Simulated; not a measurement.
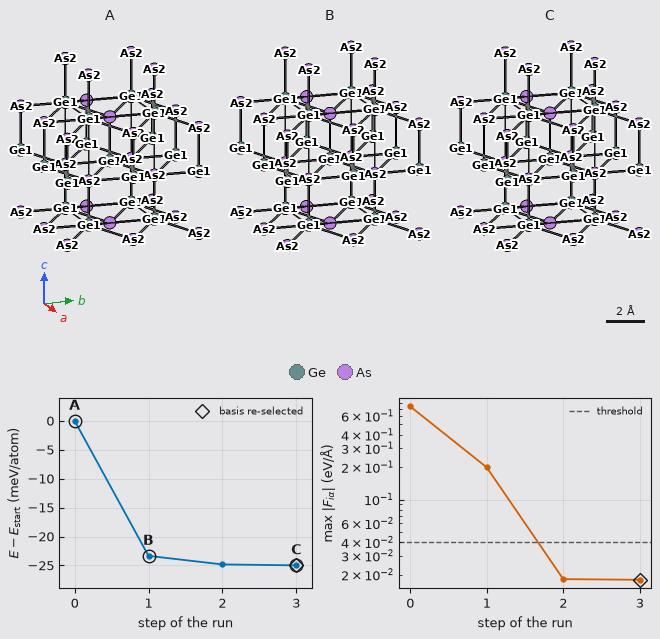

Frames of a relaxation of a crystal of GeAs (set up in I4mm) (coarse preliminary run), marked on the history of the run. A ball-and-stick model of the conventional cell (2 times the calculation's cell), seen slightly off an axis. Lengths and directions refer to the drawn axes.

These are results of an electronic-structure code, DFT PBE, scalar-relativistic, plane waves, PAW, not measurements. Settings: plane-wave cutoff 420 eV; k-point mesh 6 × 6 × 6; occupations gaussian; smearing width 0.1 eV; no spin polarisation; cell and atoms relaxed; force threshold 0.04 eV/Å; at most 70 steps.

What happens along the run?

Over 2 accepted moves (3 points after the start) the energy falls by 25.0 meV per atom. The largest force component goes from 0.74 to 0.018 eV/Å. The pressure goes from 3.58 to 0.07 GPa. At 1 point the geometry stayed and the basis and grid were re-selected for the new cell (energy shift of 0.2 meV per atom at most each time). The largest moves relative to the cell, 0.015 Å, are those of Ge1 and As2. As2 goes along +c. Largest moves by element: As 0.015 Å, Ge 0.015 Å. Cell: a = b 3.715 → 3.727 Å (+0.3 %), c 5.832 → 6.040 Å (+3.6 %). Volume +4.2 %. Some distances before and after: Ge1–As2 2.414 → 2.531 Å, Ge1–As2 (another image) 2.674 → 2.680 Å. The space group stays I4mm (No. 107). Cost: 33 s on 1 thread of Intel(R) Xeon(R) Processor @ 2.50GHz (Skylake/Cascade Lake), on a shared host, peak memory 0.36 GiB. From step 0 to 1: volume +4.3 %, energy −23.3 meV per atom. From step 1 to 3: energy −1.6 meV per atom.

```csv
step,"E − E(0), meV/atom","largest force component, eV/Å","pressure, GPa","volume, Å³/atom",note
0,0.00,0.7367,3.58,20.122,
1,-23.35,0.1994,0.28,20.992,
2,-24.82,0.0182,0.06,20.973,
3,-24.99,0.0179,0.07,20.973,"same geometry, new basis"
```
